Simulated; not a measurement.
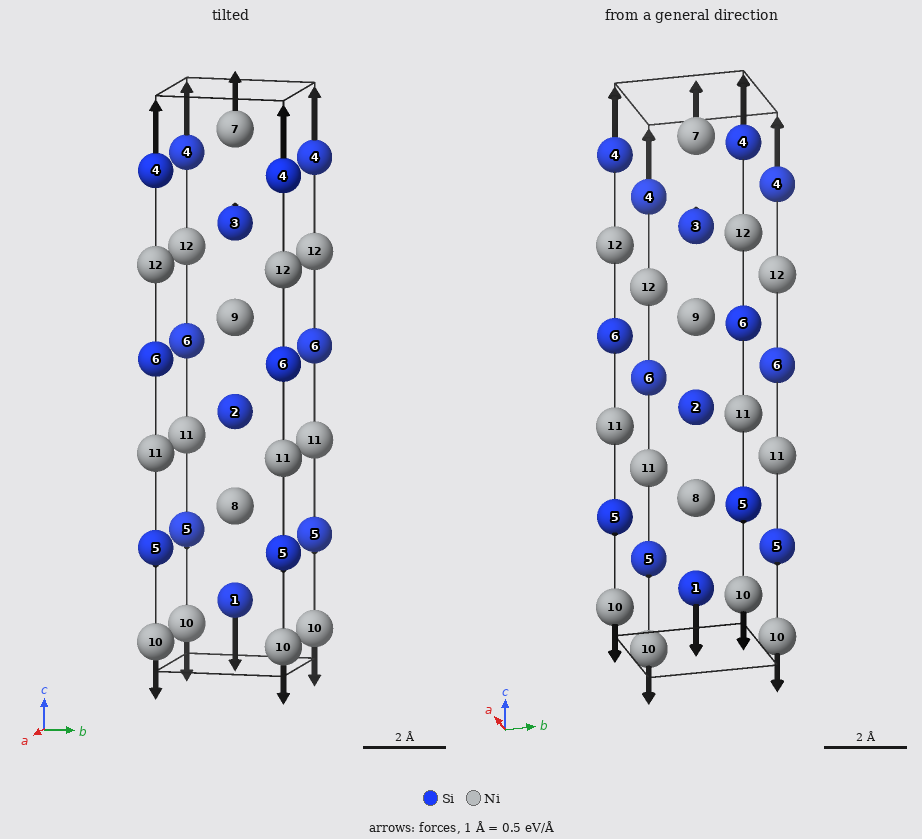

Drawn in the spheres-only manner and seen slightly off an axis and from a general direction. The edges of the simulation cell are marked. The arrows are the computed forces on the atoms.

System: SiNi. Level of theory and settings: unnamed code, DFT PBE, scalar-relativistic, plane waves, PAW, a 420 eV plane-wave basis, a 15×14×4 k-point grid, Gaussian smearing of 0.15 eV, no spin polarisation (a spin-restricted run, not always the ground state).

### Would an optimiser stop at this geometry?

No. The atoms still feel forces of up to about 0.69 eV/Å, far above a usual threshold of 0.01 to 0.03 eV/Å.

### Which atom feels the largest force?

Si1 and Si4, about 0.69 eV/Å.

The structure was taken from a structure as deposited in the Crystallography Open Database. The cell was then strained or its atoms displaced on purpose. A calculation with the program used it as input.

The PBE single point behind this (12 atoms in its input) took 45 s of wall time on 2 threads of Intel Xeon at 2.6 GHz (Ice Lake), with a peak memory of 1.5 GiB. The host was shared, and the program was a development build.
